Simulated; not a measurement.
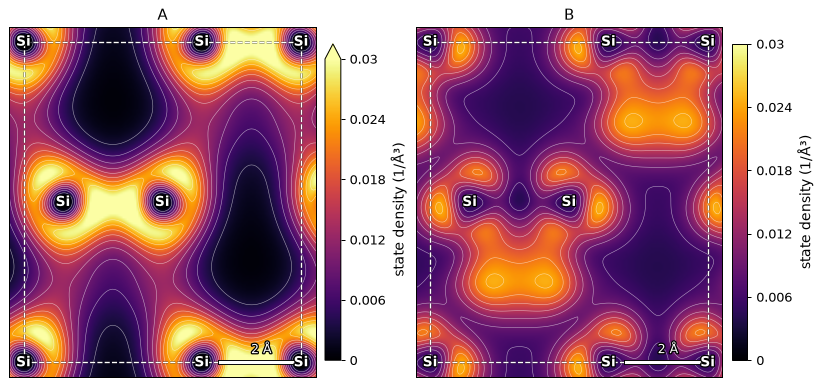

Si: densities of the states in two energy windows, on the (101) plane of the conventional cell.

Space group I4/mmm. This isn't the usual form at ambient conditions. The cell comes from a database of computed structures, not from a measurement.

Computed with an electronic-structure code, DFT PBE, scalar-relativistic, plane waves, PAW.

The plotted fields are those of the smooth pseudo-waves, so they aren't physical inside the PAW spheres.

**Match the panels to the energy ranges (zero at the valence-band maximum): −12.1 to −8.0 eV and +0.3 to +1.0 eV.**

Panel A: −12.1 to −8.0 eV, the lower third of the upper valence band, mainly Si 3s (70 %) and Si 3p (30 %).
Panel B: +0.3 to +1.0 eV, the bottom of the conduction band, mainly Si 3p (65 %) and Si 3s (35 %).
The characters are Löwdin shares on a minimal set of atomic orbitals.

Of two timed runs behind this (inputs of 4 atoms), the shorter needed 8.7 s of wall time and the longer 37 s, on 2 threads of Arm Neoverse N1. The hosts were shared, and the program was a development build.
